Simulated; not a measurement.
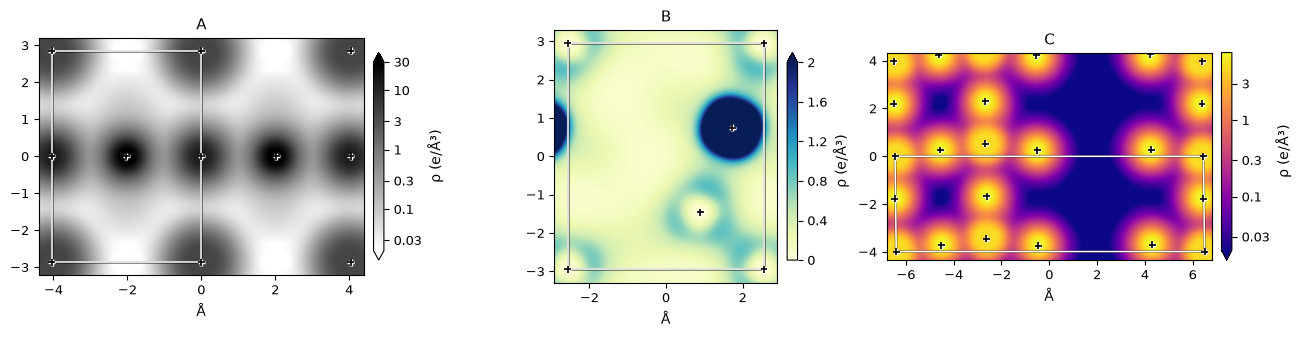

The valence charge density (pseudo) of 3 systems, each on a plane through atoms (crosses mark nuclei in the plane).

The calculation used an electronic-structure code, DFT, r2SCAN, plane waves, PAW.

System 1: P2Ru, the (001) plane of the conventional cell. Space group Pnnm; a cell that goes back to a database of computed crystals (as listed there, or changed since), not necessarily the ambient phase; started from the database structure prototype, which need not be the ambient phase; computed without spin polarisation.

```cif
data_structure
_symmetry_space_group_name_H-M 'P 1'
_symmetry_Int_Tables_number 1
_cell_length_a 5.1167
_cell_length_b 5.9023
_cell_length_c 2.8961
_cell_angle_alpha 90.000
_cell_angle_beta 90.000
_cell_angle_gamma 90.000
_cell_volume 87.46
loop_
_atom_site_label
_atom_site_type_symbol
_atom_site_fract_x
_atom_site_fract_y
_atom_site_fract_z
_atom_site_occupancy
P1 P 0.33716 0.87354 0.50000 1
P2 P 0.66284 0.12646 0.50000 1
P3 P 0.16284 0.37354 0.00000 1
P4 P 0.83716 0.62646 0.00000 1
Ru1 Ru 0.50000 0.50000 0.50000 1
Ru2 Ru 0.00000 0.00000 0.00000 1
```

System 2: Nb2O5, the (010) plane of the conventional cell. Space group C2/m; a cell that goes back to a database of computed crystals (as listed there, or changed since), not necessarily the ambient phase; started from the database structure prototype, which need not be the ambient phase.

System 3: KZnF3, the (110) plane of the conventional cell. Space group Pm-3m; a cell that goes back to a database of computed crystals (as listed there, or changed since), not necessarily the ambient phase; started from the database structure prototype, which need not be the ambient phase.

**Which map belongs to which system?**

Panel A is system 3, KZnF3: the plane holds K, Zn and F. Zn–F (2.02 Å): the density is about 0.43 e/Å³ at the midpoint. Panel B is system 1, P2Ru: the plane holds P and Ru. P–P (2.24 Å): ρ is about 0.79 e/Å³ halfway. Panel C is system 2, Nb2O5: the plane holds Nb and O. Nb–O (1.77 Å): ρ at the midpoint is about 1.5 e/Å³.

Cost: 3 timed runs behind this (r2SCAN single point; inputs of 5 to 7 atoms) needed 2.7 to 20 s of wall time each, on 2 threads of AMD EPYC 7R13 (Zen 3). Launch command of the longest: `dft run input.yaml --threads 2 --pin off --max-ram 29491MiB --backend cpu --events-out ev --progress --plain --runs-dir out`. The hosts were shared, and the program was a development build.
